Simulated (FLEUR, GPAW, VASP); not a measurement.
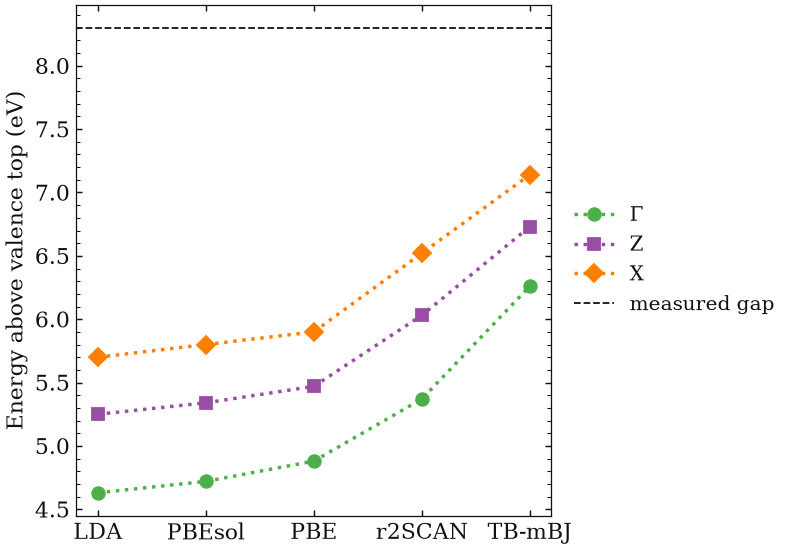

Lowest conduction level at each named k point, counted from the valence-band top at Γ, by several methods on one cell of BaBrF, space group P4/nmm, 6 atoms in the cell; a = 4.508 Å, c = 7.441 Å (tetragonal axes). All runs are without spin-orbit coupling and carry no moments. The dashed line is the measured gap, 8.30 eV (doi:10.3390/ma17133340).

### How far does each method lie from the measured gap?

The misses are −3.67 eV for LDA, −3.58 eV for PBEsol, −3.42 eV for PBE, −2.93 eV for r2SCAN and −2.04 eV for TB-mBJ. TB-mBJ is closest on these settings. The measured value also holds zero-point and thermal shifts and spin-orbit coupling, which these runs lack.

### How do the methods rank at Γ?

From low to high: LDA 4.63, PBEsol 4.72, PBE 4.88, r2SCAN 5.37, TB-mBJ 6.26 eV.

### Do the methods agree on which of these conduction levels is lowest?

Yes: all put it at Γ.

| method | program | Γ (eV) | Z (eV) | X (eV) |
| --- | --- | --- | --- | --- |
| LDA | FLEUR | 4.63 | 5.25 | 5.70 |
| PBEsol | FLEUR | 4.72 | 5.34 | 5.80 |
| PBE | VASP | 4.88 | 5.47 | 5.90 |
| r2SCAN | FLEUR | 5.37 | 6.03 | 6.52 |
| TB-mBJ | GPAW | 6.26 | 6.73 | 7.14 |

Settings. LDA: all-electron, 6×6×4 k mesh, Fermi-Dirac smearing of 0.05 eV (FLEUR). PBEsol: all-electron, 6×6×4 k mesh, Fermi-Dirac smearing of 0.05 eV (FLEUR). PBE: VASP PAW PBE potentials, release 64 (Ba_sv, Br, F), 6×6×4 k mesh, 520 eV cutoff, Fermi-Dirac smearing of 0.05 eV (VASP 6.6.1). r2SCAN: all-electron, 6×6×4 k mesh, Fermi-Dirac smearing of 0.05 eV (FLEUR). TB-mBJ: GPAW PAW data sets for LDA (gpaw-data 1.2.1), 4×4×4 k mesh, 800 eV cutoff, Fermi-Dirac smearing of 0.05 eV (GPAW 26.7.0).

The runs come from different programs and meshes, which adds differences of its own. Spin-orbit coupling is left out, which matters for Br. LDA, GGA and most meta-GGA functionals understate gaps. r2SCAN: the meta-GGA is that of a development version, with a GGA for the radial functions and cores and without core tails. TB-mBJ: the PAW data sets were made with another functional. TB-mBJ: this is a model potential built to give gaps, with no total energy.

Wall time with 6 atoms in the input: TB-mBJ single point in GPAW, 8.2 min on one thread. The hosts were shared, so the times are rough.
